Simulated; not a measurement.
Given this structure:

```
CELL_PARAMETERS angstrom
5.41401 0.00000 0.00000
0.00000 3.02321 0.00000
-0.06466 0.00000 5.03853
ATOMIC_POSITIONS crystal
Al 0.00047 0.00000 0.00637
Ga 0.16448 0.50000 0.49254
N 0.16823 0.50000 0.10532
N 0.00016 0.00000 0.63217
Al 0.50047 0.50000 0.00637
Ga 0.66448 0.00000 0.49254
N 0.66823 0.00000 0.10532
N 0.50016 0.50000 0.63217
```

**What would you see if this were drawn?**

The stoichiometry is AlGaN2. It is base-centred monoclinic, space group Cm (No. 8). The cell has 8 atoms, namely 2 Al, 2 Ga, 4 N. The polyhedra are AlN4 tetrahedra and GaN4 tetrahedra; they share corners. Al is linked to four N in a tetrahedral arrangement at 1.83 to 1.89 Å. About every Ga there are four N in a tetrahedral arrangement at 1.89 to 1.95 Å. N takes two kinds of site: 2a with three Al and one Ga in a distorted tetrahedral arrangement (1.83 to 1.87 Å to Al, 1.95 Å to Ga); 2a with three Ga and one Al in a tetrahedral arrangement (1.89 to 1.94 Å to Ga, 1.89 Å to Al). The bonds build a three-dimensional framework.

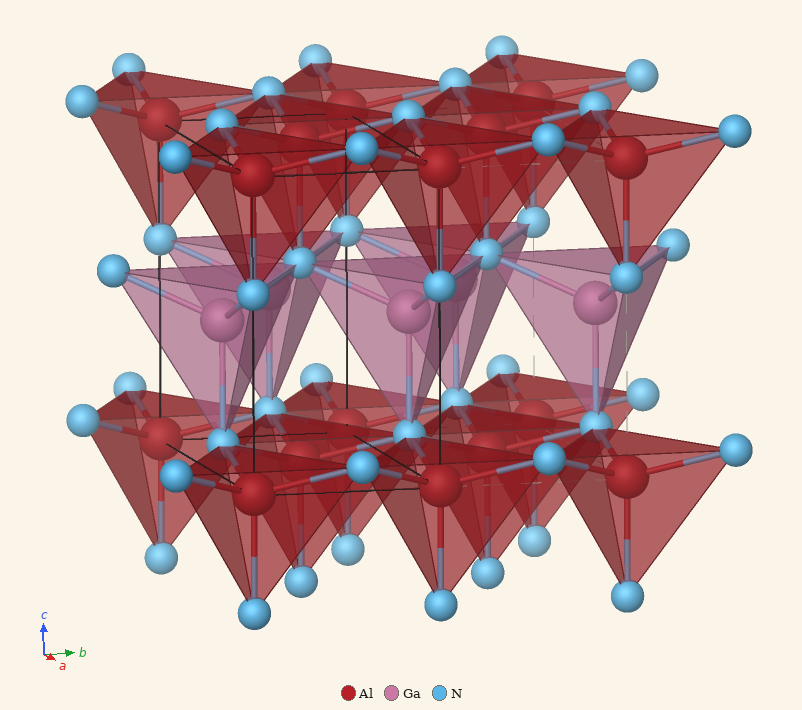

The crystal in a polyhedral representation, seen slightly off an axis. The solid box is one conventional unit cell, and 1×2×1 cells are shown. A few atoms beyond the faces are included. Colours: aluminium red, gallium pink, nitrogen blue.

Its origin is a structure listed in the Materials Project. The cell was then strained or its atoms displaced on purpose. The program was used for an electronic-structure calculation on it.

At this level of theory the cell isn't at rest (compressed, at 18 GPa and force components up to 1.1 eV/Å), so its distances can differ from those at equilibrium, the more so the softer the solid.

Timing: the PBE single point behind this (4 atoms in its input) took 12 s of wall time on one thread (processor not recorded). Launch command: `dft run input.yaml --threads 1 --pin off --max-ram 1331MiB --backend cpu --events-out ev --progress --plain --runs-dir out`. The program was a development build.
